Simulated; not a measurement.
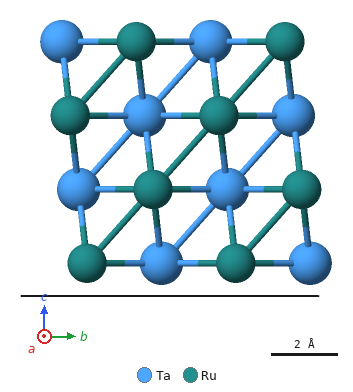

A slab of composition TaRu (cut from the P4/mmm phase), before the constrained relaxation. The picture is a ball-and-stick view of the 2 × 2 repeat of the cell, outlined in the plane, without the vacuum, seen along the a axis.

Case: clean slab, lower half held. The slab is the (1 0 1) face of TaRu. 4 atoms are held fixed.

The calculation used DFT PBEsol, scalar-relativistic, plane waves, PAW.

Input file:
```yaml
crystal:
  lattice:
    - [3.0234565507, 0.0, 0.0]
    - [0.0, 4.5403316698, 0.0]
    - [0.0, 0.0, 23.7667791364]
  atoms:
    - { symbol: Ta, position: [0.5, 0.943437386, 0.3576420663] }
    - { symbol: Ru, position: [0.0, 0.443437386, 0.3576420663] }
    - { symbol: Ta, position: [0.5, 0.3868747721, 0.4525473554] }
    - { symbol: Ru, position: [0.0, 0.8868747721, 0.4525473554] }
    - { symbol: Ta, position: [0.5, 0.8303121581, 0.5474526446] }
    - { symbol: Ru, position: [0.0, 0.3303121581, 0.5474526446] }
    - { symbol: Ta, position: [0.5, 0.2737495442, 0.6423579337] }
    - { symbol: Ru, position: [0.0, 0.7737495442, 0.6423579337] }
basis:
  ecutwfc: 420
kpoints:
  mp_grid: { grid: [10, 7, 1] }
hamiltonian:
  xc: pbesol
scf:
  occupations: { method: gaussian, width: 0.1 }
output:
  forces: true
  eigenvalues: true
  write_density: true
  write_potential: true
  elf: true
  volumetric_format: npy
relax:
  adjacent_minimum: "off"
  f_tol: 0.03
  max_steps: 70
  constraints: [{ sites: [0, 1, 2, 3] }]
efield:
  axis: 3
  dipole_correction: true
  ramp_width: 0.04
```

Launched with:
```bash
dft run input.yaml --threads 4 --pin off --max-ram 10240MiB --backend cpu --events-out ev --progress --plain --runs-dir out
```

**Predict the outcome.**

The largest move is that of Ru8, 0.57 Å at 70° to the normal (−c side). Largest moves by element: Ru 0.57 Å, Ta 0.53 Å. The cell stays as it was. Near-neighbour distances that change, for instance: Ru6–Ru8 3.387 → 3.036 Å, Ta5–Ta7 3.387 → 3.186 Å, Ru4–Ru6 3.023 → 3.219 Å, Ta5–Ta7 (another image) 3.023 → 3.208 Å. After 5 geometry steps the energy has fallen by 0.353 eV per cell of the calculation. The largest force component left free by the constraints goes from 1.4 to 0.015 eV/Å.

History of the run:

| step | E − E(0), meV/atom | largest force component, eV/Å |
| --- | --- | --- |
| 0 | 0.00 | 1.4345 |
| 1 | -23.91 | 0.9026 |
| 2 | -37.32 | 0.2121 |
| 3 | -43.26 | 0.2073 |
| 4 | -44.04 | 0.0422 |
| 5 | -44.07 | 0.0147 |

After the run, drawn alike:

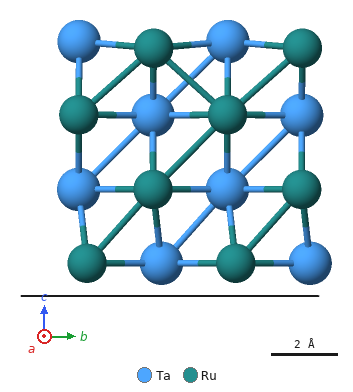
